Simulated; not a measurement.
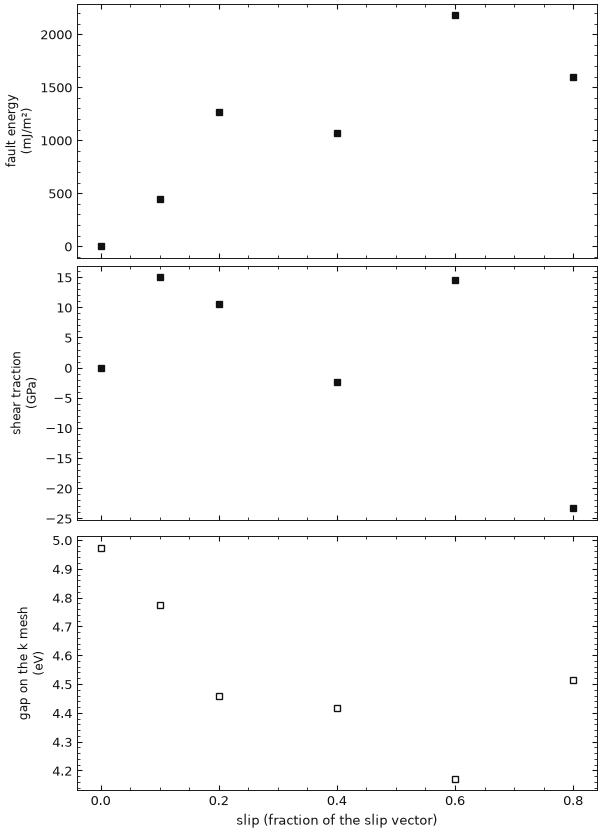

The figure shows the fault energy, shear traction and gap on the k mesh against slip for Al₂O₃, space group Cmc2_1 (No. 36).

Starting cell:
```yaml
crystal:
  lattice:
    - [0.00000, 5.51096, 0.00000]
    - [-4.83438, 2.75548, 0.00000]
    - [0.00000, 0.00000, 9.85929]
  atoms:
    - { symbol: Al, position: [0.67128, 0.33617, 0.33601] }
    - { symbol: Al, position: [0.67128, 0.33617, 0.83601] }
    - { symbol: Al, position: [0.00745, 0.66383, 0.33601] }
    - { symbol: Al, position: [0.00745, 0.66383, 0.83601] }
    - { symbol: Al, position: [0.99255, 0.33617, 0.08601] }
    - { symbol: Al, position: [0.99255, 0.33617, 0.58601] }
    - { symbol: Al, position: [0.32872, 0.66383, 0.08601] }
    - { symbol: Al, position: [0.32872, 0.66383, 0.58601] }
    - { symbol: O, position: [0.21910, 0.00000, 0.11472] }
    - { symbol: O, position: [0.21910, 0.00000, 0.61472] }
    - { symbol: O, position: [0.65906, 0.44220, 0.16394] }
    - { symbol: O, position: [0.65906, 0.44220, 0.66394] }
    - { symbol: O, position: [0.10126, 0.55780, 0.16394] }
    - { symbol: O, position: [0.10126, 0.55780, 0.66394] }
    - { symbol: O, position: [0.89874, 0.44220, 0.91394] }
    - { symbol: O, position: [0.89874, 0.44220, 0.41394] }
    - { symbol: O, position: [0.34094, 0.55780, 0.91394] }
    - { symbol: O, position: [0.34094, 0.55780, 0.41394] }
    - { symbol: O, position: [0.78090, 0.00000, 0.36472] }
    - { symbol: O, position: [0.78090, 0.00000, 0.86472] }
```

Computed with an electronic-structure code: rigid slide of a crystal across a plane by tilting cell vector c, one fault a cell, unrelaxed, by plane-wave density functional theory with PAW datasets, free energies less that of the undisturbed cell; scalar-relativistic. Level: r2SCAN, no spin polarisation.

wave cutoff 500 eV; k mesh 5×5×3; occupations Gaussian; smearing width 0.05 eV; k shift (0, 0, 0) (mesh steps); start relaxed; height of the cut 0 (fraction of cell vector c); slip vector (1, 0) (multiples of cell vectors a and b).

Question: How high is the barrier to slip, and is there a metastable fault?

Answer: The highest fault energy among the points, a lower bound to the barrier to rigid slip along this vector, is 2180 mJ/m² at slip 0.6; a local minimum of 1070 mJ/m² at slip 0.4 lies on this line, which needn't make it a metastable fault.

Question: What does the shear traction do across the range?

Answer: It goes from 0.00 GPa at slip 0.0 to −23.32 GPa at 0.8, not monotonically, with a high of 14.96 GPa at 0.1.

Limits of the calculation: odd k mesh can miss points on the zone edge.

Run times: 6 of the runs behind this (r2SCAN single point; inputs of 20 atoms) took 43 to 61 s of wall time each (median 43 s), on 2 threads of Arm Neoverse V1. Launch command: `dft run input.yaml --threads 2 --pin off --max-ram 5120MiB --backend cpu --events-out ev --progress --plain --runs-dir out`. The hosts were shared, so the times are rough. The program was a development build.
